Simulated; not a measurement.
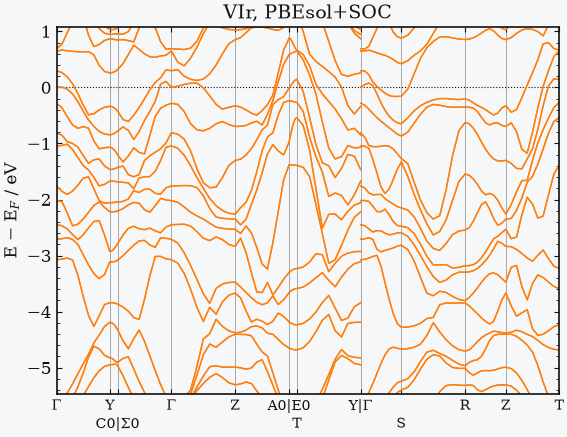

Band structure of VIr, space group Cmmm (No. 65), 4 atoms in the cell, VIr type. DFT PBEsol, spin-orbit coupling, plane waves, PAW, 6×6×10 k mesh, 420 eV cutoff. Energies are counted from the Fermi level.

A metal: 8 spinor bands cross the Fermi level along this path (the two partners of a degenerate pair count as two). At T the nearest levels lie 0.27 eV below and 0.14 eV above the Fermi level.

The cell is at −7 GPa in this functional.

Time and hardware: the PBEsol single point with spin-orbit coupling behind this took 2.1 min of wall time on 4 threads of Arm Neoverse V1. Shared host; development build.
